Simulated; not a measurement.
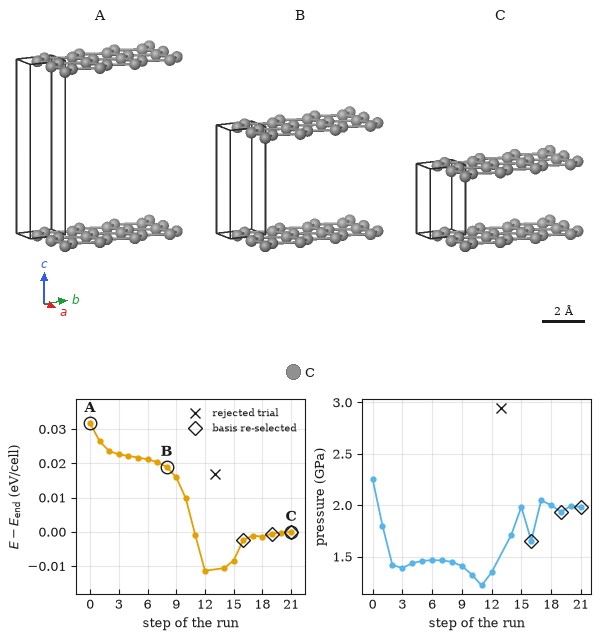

Frames of a relaxation of solid C (set up in P6/mmm), marked on the history of the run. A ball-and-stick model of the cell of the calculation, repeated 3 × 4 × 1 with one cell outlined, seen slightly off an axis.

Case: relaxed at 2 GPa.

All numbers below come from DFT LDA, scalar-relativistic, plane waves, PAW. (plane-wave cutoff 420 eV; k-point mesh 18 × 18 × 6; occupations gaussian; smearing width 0.1 eV; target pressure 2 GPa; no spin polarisation; cell and atoms relaxed; force threshold 0.008 eV/Å; at most 50 steps)

> Describe the path.

The energy falls by 31.8 meV per cell of the calculation in 17 accepted moves (21 points after the start). With the target pressure of 2 GPa, the enthalpy E + pV changes by −0.354 eV per cell of the calculation. All forces vanish by symmetry, so only the cell relaxes. Pressure: 2.26 GPa at the start and 1.98 GPa at the end. The line search rejected the trial step at point 13 of the run, counted from 0. The SCF was repeated 3 times at an unchanged geometry on a basis and grid sized afresh for the cell, which shifted the energy by 6.0 meV per cell of the calculation at most. The atoms keep their places relative to the cell (all moves are under 0.005 Å). Cell: a = b 2.429 → 2.440 Å (+0.5 %), c 8.471 → 3.391 Å (−60.0 %). Volume −59.6 %. Among the contacts that change: C–C 1.402 → 1.409 Å. The space group stays P6/mmm (No. 191). Energy changes below include the shifts from bases selected anew. From step 0 to 8: volume −37.3 %, energy −12.8 meV per cell of the calculation. From step 8 to 21: volume −35.6 %, energy −19.0 meV per cell of the calculation.

```tsv
step	E − E(0), meV/atom	pressure, GPa	volume, Å³/atom	note
0	0.00	2.26	21.644	
1	-2.67	1.80	20.766	
2	-4.09	1.42	19.784	
3	-4.56	1.39	18.735	
4	-4.79	1.44	17.701	
5	-5.02	1.46	16.666	
6	-5.29	1.47	15.636	
7	-5.68	1.46	14.606	
8	-6.40	1.45	13.567	
9	-7.91	1.41	12.508	
10	-10.99	1.33	11.448	
11	-16.40	1.22	10.388	
12	-21.55	1.35	9.326	
13	-7.50	2.94	8.260	rejected
14	-21.18	1.71	9.027	
15	-20.07	1.98	8.852	
16	-17.08	1.66	8.852	same geometry, new basis
17	-16.43	2.05	8.744	
18	-16.57	2.00	8.763	
19	-16.12	1.94	8.763	same geometry, new basis
20	-15.99	1.99	8.743	
21	-15.88	1.98	8.743	same geometry, new basis
```

Limits of the set-up: without a dispersion correction the spacing of layers or molecules that only dispersion holds together is unreliable.

Time and hardware: the run behind this (2 atoms in its input) took 2.4 min of wall time on one thread of Intel Xeon at 2.5 GHz (Skylake/Cascade Lake), with a peak memory of 0.37 GiB. Command: `dft run input.yaml --threads 1 --pin off --max-ram 2560MiB --backend cpu --events-out ev --progress --plain --runs-dir out`. The host was shared with other jobs. The program was a development build.
